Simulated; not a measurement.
Ni

```
Ni
1.0
     2.76743    0.00000    0.00000
     0.00000    2.76743    0.00000
     0.00000    0.00000    2.76743
Ni
2
Cartesian
  0.0000 0.0000 0.0000
  1.3837 1.3837 1.3837
```

Space group Im-3m; a cell that goes back to a database of computed crystals (as listed there, or changed since), not necessarily the ambient phase; computed pressure about 7 GPa in this cell; spin-polarised.

Method: Kohn-Sham DFT of a periodic cell, HSE03, built-in PAW.

The density is the valence pseudo-density of a PAW calculation; it isn't the true density close to the nuclei.

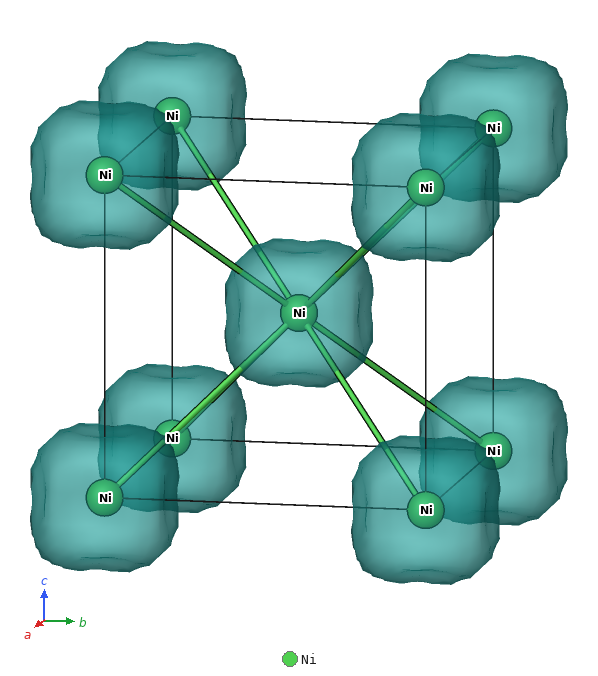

Figure 1. Isosurface of the spin density at +0.15 e/Å³ (teal), seen slightly off an axis. Sticks mark near contacts.

**Where is the spin, and how is it ordered?**

The largest spin moments sit on Ni: +0.9 μB (×2) in one cell of 2 atoms: parallel main moments, as they must be, since the calculation's own cell holds one magnetic site. The cell of the calculation (1 atoms) carries 0.9 μB of net spin moment.

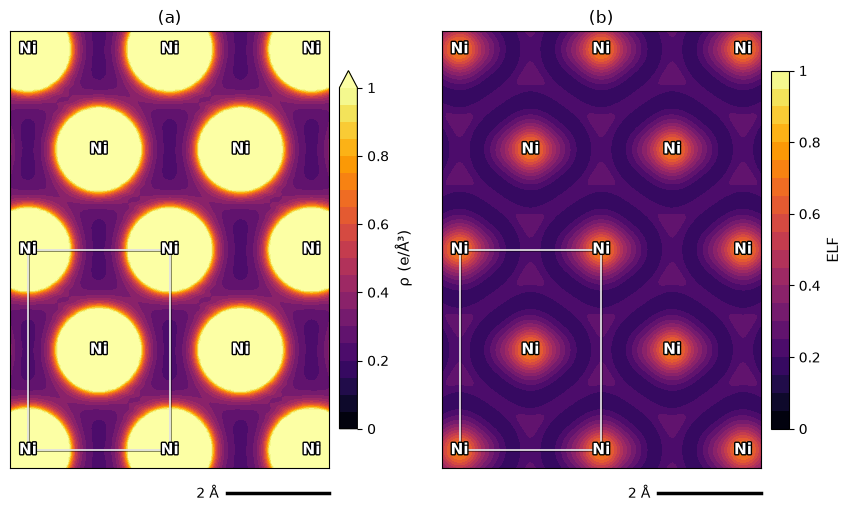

Figure 2. (a) valence charge density (pseudo); (b) ELF on the (101̄) plane of the conventional cell.

**What do the fields say about this system?**

- The section cuts through Ni sites.
- Ni–Ni (2.40 Å): ρ is about 0.35 e/Å³ halfway; the ELF is about 0.25 at the midpoint (no shared electron pair shows on this line).
- Between the atoms the lowest density in this plane is 0.24 e/Å³.
- The features right at Ni lie inside the PAW spheres, where the map follows smoothed inner orbitals and isn't to be read closely.

**Does the calculation make it a metal, or give it a gap?**

It is gapless in this calculation (a metal or semimetal).

Cost: the HSE03 band structure behind this took 42 s on one NVIDIA H100 GPU, with 2 threads of AMD EPYC 7R13 (Zen 3). The host was shared with other jobs. The program was a development build.
